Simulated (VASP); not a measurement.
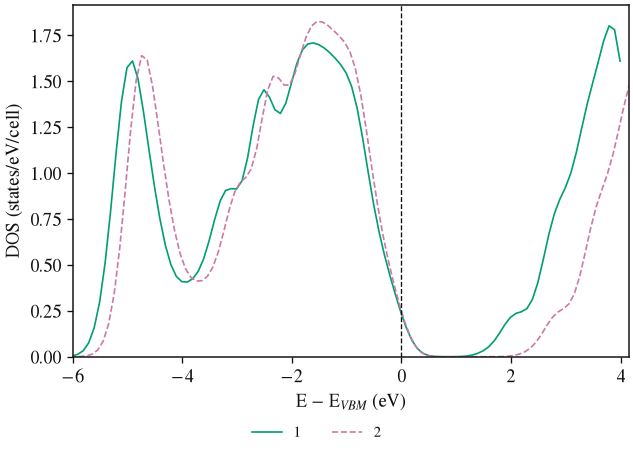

Total densities of states of zincblende AlP, space group F-43m (No. 216), 2 atoms in the primitive cell (cubic a = 5.471 Å), by two methods on the same cell. The DOS curves are built from the levels of the k mesh with Gaussians 0.55 eV wide, which also blur the band edges; ripples of that width can come from the mesh. Each is counted from its own valence-band top.

Which curve is which? The methods: TB-mBJ, PBE.

Answer. 1 is PBE; 2 is TB-mBJ. PBE gives a gap of 1.59 eV and TB-mBJ gives a gap of 2.42 eV.

Settings. PBE: VASP PAW PBE potentials, release 64 (Al, P), no spin polarisation, no spin-orbit coupling, 8×8×8 k mesh, 520 eV cutoff, Gaussian smearing of 0.03 eV (VASP 6.6.1). TB-mBJ: VASP PAW PBE potentials, release 64 (Al, P), no spin polarisation, no spin-orbit coupling, 8×8×8 k mesh, 520 eV cutoff, Gaussian smearing of 0.03 eV (VASP).

Gaps are the smallest over all k points computed. The cell was derived from a database entry in an earlier step, so it needn't be the measured one. LDA, GGA and most meta-GGA functionals understate gaps. TB-mBJ: the PAW data sets were made with another functional. TB-mBJ: this is a model potential built to give gaps, with no total energy.

Wall times with 2 atoms in the input: PBE band structure, 33 s on one MPI rank of Intel Xeon Platinum 8488C (Sapphire Rapids); TB-mBJ band structure, 44 s on one MPI rank of Intel Xeon 6975P-C (Granite Rapids). Launch command: `mpirun -np 1 vasp_std > vasp.out`. This isn't a like-for-like benchmark. The hosts were shared, so the times are rough.
